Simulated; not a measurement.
The cell of CaCuO2 (P4/mmm, No. 123). Origin of the cell: coordinates from a relaxation with DFT LDA, scalar-relativistic, plane waves, PAW.

```xyz
4
Lattice="3.7694 0.0000 0.0000 0.0000 3.7694 0.0000 0.0000 0.0000 3.1010" Properties=species:S:1:pos:R:3 pbc="T T T"
Ca    1.8847    1.8847    1.5505
Cu    0.0000    0.0000    0.0000
O     0.0000    1.8847    0.0000
O     1.8847    0.0000    0.0000
```

Bond valence s = exp((R0 − d)/b), R0 fitted to published crystal structures with b = 0.37 Å; R0 in Å: Ca2+–O 1.950; Cu2+–O 1.664.

Calculate the bond-valence sums (anions within 5 Å).

| site | x, y, z | formal valence | bond-valence sum | difference |
| --- | --- | --- | --- | --- |
| Ca1 | 0.500, 0.500, 0.500 | +2 | 2.14 | 0.14 |
| Cu1 | 0.000, 0.000, 0.000 | +2 | 2.25 | 0.25 |
| O1 | 0.000, 0.500, 0.000 | −2 | 2.20 | 0.20 |

The global instability index (root mean square of the differences over all atoms) is 0.20 v.u.: moderate strain, common in real structures. Cells relaxed with LDA tend to have short bonds, which raises the sums.

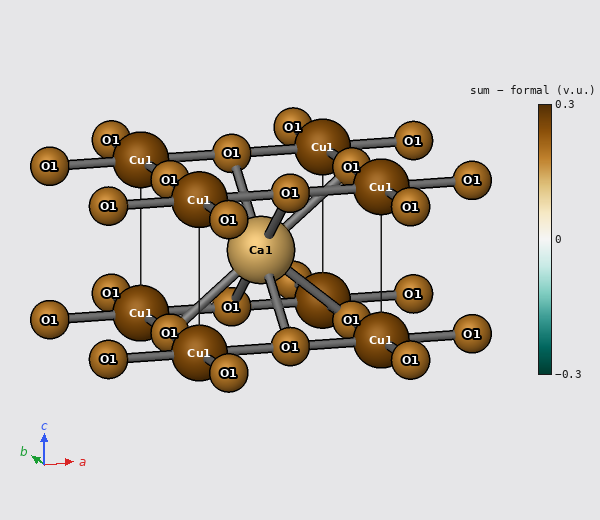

Atoms coloured by sum less the size of the formal valence, view slightly off an axis.

Time and hardware: the LDA cell relaxation behind this (4 atoms in its input) took 47 s (wall time) on one thread (processor not recorded). The command was `dft run input.yaml --threads 1 --pin off --max-ram 2560MiB --backend cpu --events-out ev --progress --plain --runs-dir out`. The program was a development build.
